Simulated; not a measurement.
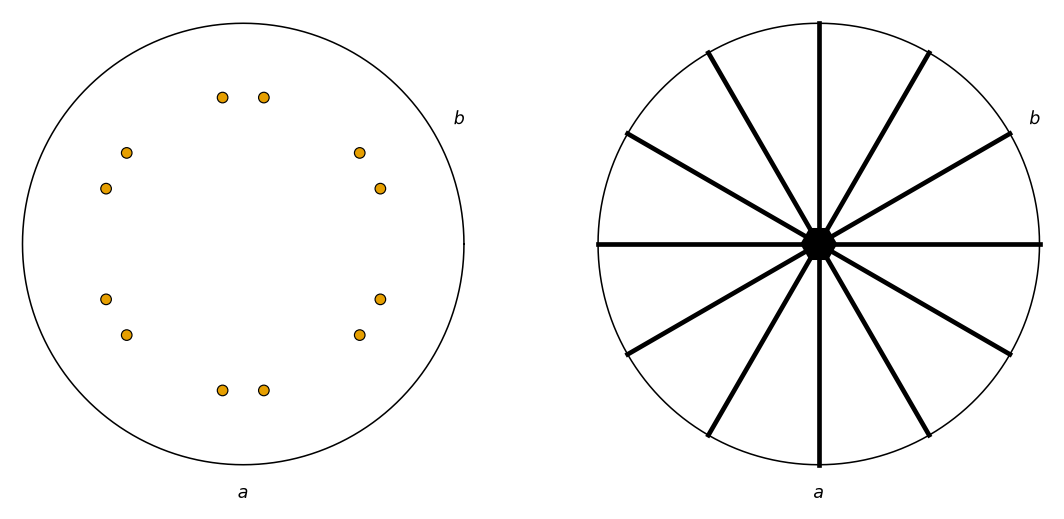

Stereographic projection: filled dots lie in the upper hemisphere, open rings in the lower; heavy lines are mirror planes (a heavy rim: a mirror in the plane of the page); lens, triangle, square and hexagon are 2-, 3-, 4- and 6-fold axes, a lens in an open square is −4, a triangle in an open hexagon −6; thin dashed diameters join the ends of axes that lie in the page; a small open circle marks inversion. The c axis points at the viewer. Left: one general form; right: the symmetry elements. Computed from the symmetry operations of a computed or model structure of composition CdS.

Identify the point group and its elements.

Answer. 6mm (C6v), order 12, hexagonal system: one sixfold axis, six mirror planes.

Which physical properties does it allow?

Answer. It is not centrosymmetric; polar, so pyroelectricity and piezoelectricity are allowed; it is not chiral.

The PBE cell relaxation behind this (8 atoms in its input) took 82 s (wall time) on one thread of Arm Neoverse V2, with a peak memory of 0.67 GiB. The host was shared with other jobs. The program was a development build.
